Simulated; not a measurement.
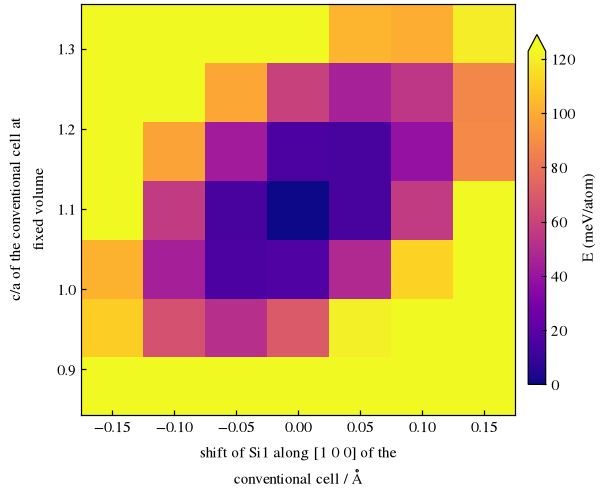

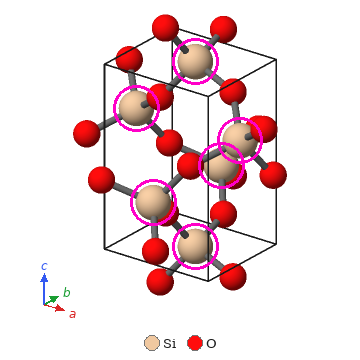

Energy landscape of SiO2 (P3_121, No. 152; 9 atoms in the cell). The energy is mapped over a free internal coordinate and the cell. First axis: shift of Si1 along [1 0 0] of the conventional cell, Cartesian (1 0 0), its symmetry partners moved as symmetry demands (measured in the relaxed cell). Second axis: c/a of the conventional cell at fixed volume. Nothing is relaxed (all other coordinates fixed). The grid has 7 × 7 points. Points are written as (first, second). Energies: meV/atom, counted from the lowest grid point. Method: DFT PBEsol, scalar-relativistic, plane waves, PAW. Settings: cutoff 520 eV, k-mesh 6×6×4 in the order of the run's cell vectors, gaussian smearing 0.05 eV, no spin polarisation.

Drawn: one coloured cell a grid point, one colour for all values above the top of the scale. The second picture is the structure at the lowest point

Summarise what can be read from the map.

The lowest grid point is at (0.00 Å, 1.099). No other kind of well shows on this grid. The highest grid point, (0.15 Å, 0.879), lies 482 meV/atom above the lowest. Round the minimum the valley is somewhat tilted: raising the first coordinate shifts the best value of the second coordinate upwards (coupling k₁₂/√(k₁₁k₂₂) about −0.5). The gap on the k-mesh is 5.7 eV at the lowest point and runs from 4.7 to 5.7 eV over the map.

The input of one point:

```yaml
crystal:
  lattice:
    - [4.950895499, 0.0, 0.0]
    - [-2.4754477495, 4.2876012736, 0.0]
    - [0.0, 0.0, 5.44298564]
  atoms:
    - { symbol: Si, position: [0.4705729289, 0.0, 0.3333333333] }
    - { symbol: Si, position: [0.0, 0.4705729289, 0.6666666667] }
    - { symbol: Si, position: [0.5294270711, 0.5294270711, 0.0] }
    - { symbol: O, position: [0.4126348346, 0.2666388283, 0.2142498562] }
    - { symbol: O, position: [0.7333611717, 0.1459960063, 0.5475831895] }
    - { symbol: O, position: [0.8540039937, 0.5873651654, 0.8809165228] }
    - { symbol: O, position: [0.2666388283, 0.4126348346, 0.7857501438] }
    - { symbol: O, position: [0.1459960063, 0.7333611717, 0.4524168105] }
    - { symbol: O, position: [0.5873651654, 0.8540039937, 0.1190834772] }
basis:
  ecutwfc: 520.0
kpoints:
  mp_grid: { grid: [6, 6, 4] }
hamiltonian:
  xc: pbesol
  pseudopotentials: { kind: paw, paw: { folder: soft_1 } }
scf:
  occupations: { method: gaussian, width: 0.05 }
output:
  forces: true
  stress: true
  eigenvalues: true
```

The whole map (49 points run) took 9.5 min on 2 threads of Arm Neoverse N1 (shared host).
